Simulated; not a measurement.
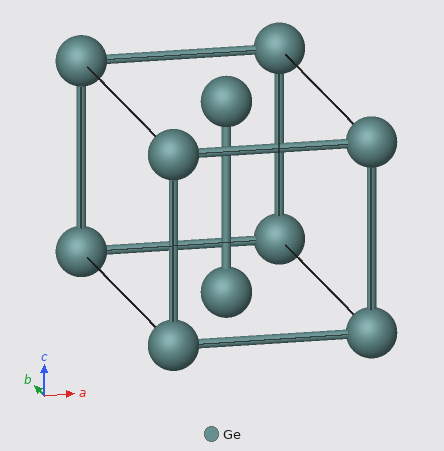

Drawn in the ball-and-stick manner and seen slightly off an axis. The conventional unit cell is outlined; an atom on or near a face, edge or corner is repeated at each equivalent position.

Unit-cell dimensions: a = 2.79 Å, b = 5.20 Å, c = 2.70 Å, α = 90.00°, β = 90.00°, γ = 90.00°.

The composition is Ge.

Q: Identify the Bravais lattice.

A: Base-centred orthorhombic.

Q: Give the space group.

A: Cmmm (No. 65), with Ge on 2a.

The cell started as a structure listed in the Materials Project. Earlier steps of the study may have refined or changed the cell and positions. The program was used for an electronic-structure calculation on it.

Cost: a run of the PBE single point behind this took 1 s of wall time on one thread of Arm Neoverse V2, with a peak memory of 0.26 GiB. The host was shared, so the time is rough. The program was a development build.
